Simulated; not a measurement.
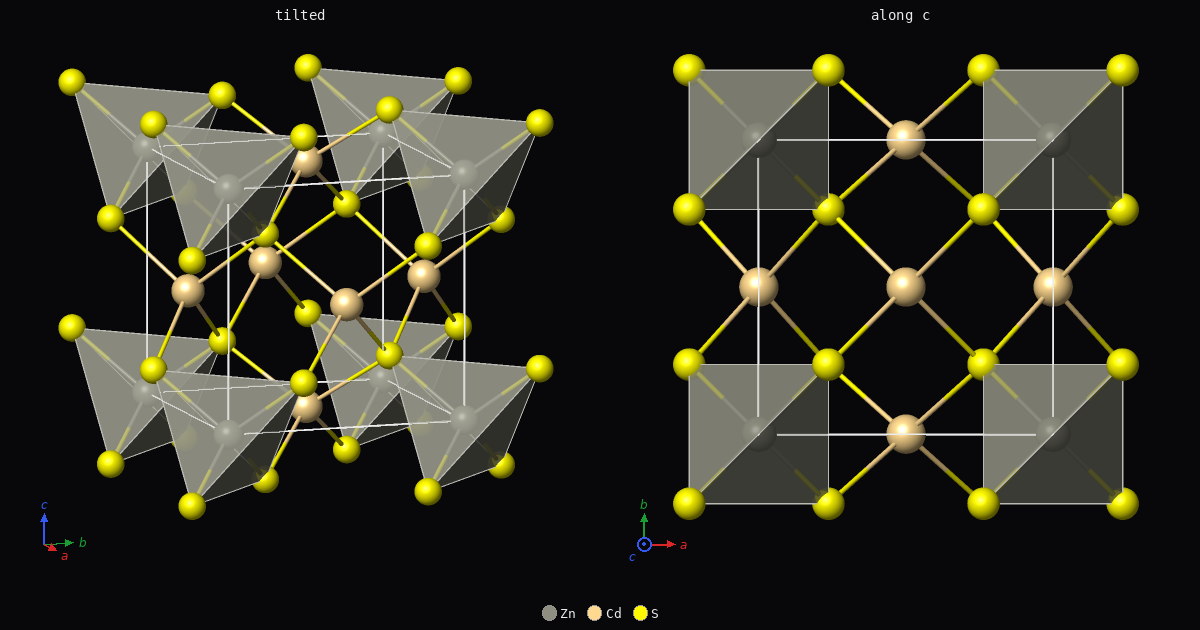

The figure gives a polyhedral picture of the atoms, viewed slightly off an axis and along the c axis. The wireframe shows the conventional unit cell. Some atoms of the next cells are drawn as well.

ZnCd3S4, space group P-43m (No. 215), a = 5.753 Å, b = 5.753 Å, c = 5.753 Å, α = 90.00°, β = 90.00°, γ = 90.00°. Starting structure: a structure listed in the Materials Project. Earlier steps of the study, as a rule a relaxation of our own, may have changed the cell and positions, so they can lie some per cent off the listed ones. The program was used for an electronic-structure calculation on it.

This one geometry was computed with an electronic-structure code (DFT, plane waves, PAW) at five levels of theory: PBE0, HSE06, PBE with spin-orbit coupling, PBE and r2SCAN. It was relaxed beforehand with r2SCAN.

Which level gives the highest pressure at this volume, and what does that say about its equilibrium volume?

Highest: PBE with spin-orbit coupling (1.5 GPa) and PBE (1.6 GPa), which points to the largest equilibrium volume. Lowest, with the smallest volume: PBE0 (0.3 GPa), HSE06 (0.5 GPa) and r2SCAN (0.0 GPa). Levels within 0.5 GPa of each other can't be told apart.

How does the band gap change with the level of theory?

PBE with spin-orbit coupling: a gap of 1.26 eV, direct; PBE: a gap of 1.28 eV, direct; r2SCAN: a gap of 1.74 eV, direct; HSE06: a gap of 2.33 eV, direct; PBE0: a gap of 2.97 eV, direct.

Collect the results in a table.

| level | cutoff (eV) | k-mesh of the run's cell | gap (eV) | pressure (GPa) |
| --- | --- | --- | --- | --- |
| PBE0 | 420 | 4×4×4 | 2.97 | 0.3 |
| HSE06 | 420 | 4×4×4 | 2.33 | 0.5 |
| PBE with spin-orbit coupling | 420 | 4×4×4 | 1.26 | 1.5 |
| PBE | 420 | 4×4×4 | 1.28 | 1.6 |
| r2SCAN | 500 | 4×4×4 | 1.74 | 0.0 |

Gaps are taken on the k-mesh or band path of each run.

Cost: 5 timed runs behind this (inputs of 8 atoms) needed 6.6 s to 1.8 min of wall time each (median 25 s), on 4 threads of Arm Neoverse V2. Of these: r2SCAN single point, 6.6 s; PBE band structure, 10 s; PBE0 single point, 1.7 min; HSE06 single point, 1.8 min. Launch command: `dft run input.yaml --threads 4 --pin off --max-ram 5529MiB --backend cpu --events-out ev --progress --plain --runs-dir out`. The times give a sense of scale, and aren't a controlled comparison. The hosts were shared, so the times are rough. The program was a development build.
